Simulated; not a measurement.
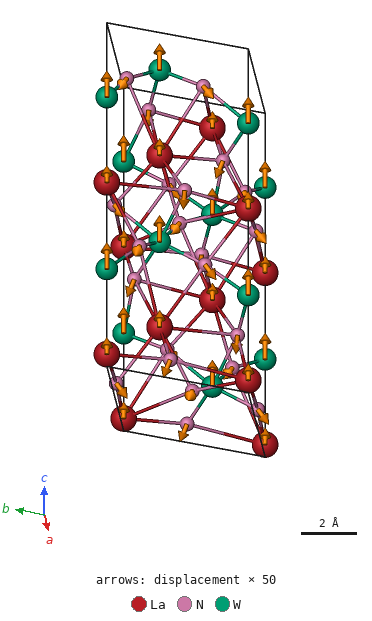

A relaxation of solid LaWN3 (set up in R3c). The starting structure is drawn; orange arrows show the displacements (the part carried along by the change of the cell is left out), magnified 50 times.

The picture is a ball-and-stick view of the conventional cell (3 times the calculation's cell), seen from a free direction. Lengths and directions refer to the drawn axes.

Theory: DFT PBEsol, scalar-relativistic, plane waves, PAW. Set-up: plane-wave cutoff 420 eV; k-point mesh 6 × 6 × 6; occupations gaussian; smearing width 0.02 eV; no spin polarisation; cell and atoms relaxed; force threshold 0.005 eV/Å; at most 80 steps.

What did the optimiser do to the structure, and how much energy did it gain?

The energy falls by 0.109 eV per cell of the calculation in 8 accepted moves (12 points after the start). Largest force component: 0.13 eV/Å at the start, 0.00038 eV/Å at the end. Pressure: −6.82 GPa at the start and 0.00 GPa at the end. The line search rejected the trial steps at points 4, 10 of the run. At 2 points the geometry stayed and the basis and grid were re-selected for the new cell (energy shift of 10.9 meV per cell of the calculation at most each time). The largest moves relative to the cell, 0.022 Å, are those of W atoms. By element the largest moves are W 0.022 Å, N 0.015 Å, La 0.014 Å. The drawn cell changes as follows: a = b 5.706 → 5.648 Å (−1.0 %), c 13.971 → 13.730 Å (−1.7 %); the volume changes by −3.7 %. Among the contacts that change: La–W 3.519 → 3.451 Å, La–N 3.080 → 3.016 Å, N–W 2.207 → 2.150 Å, La–W 3.466 → 3.414 Å. The space group stays R3c (No. 161).

The PBEsol cell relaxation behind this (10 atoms in its input) took 59 s (wall time) on 8 threads of Arm Neoverse V1, with a peak memory of 0.76 GiB. Command: `dft run input.yaml --threads 8 --pin off --max-ram 14336MiB --backend cpu --events-out ev --progress --plain --runs-dir out`. The host was shared, so the time is rough. The program was a development build.
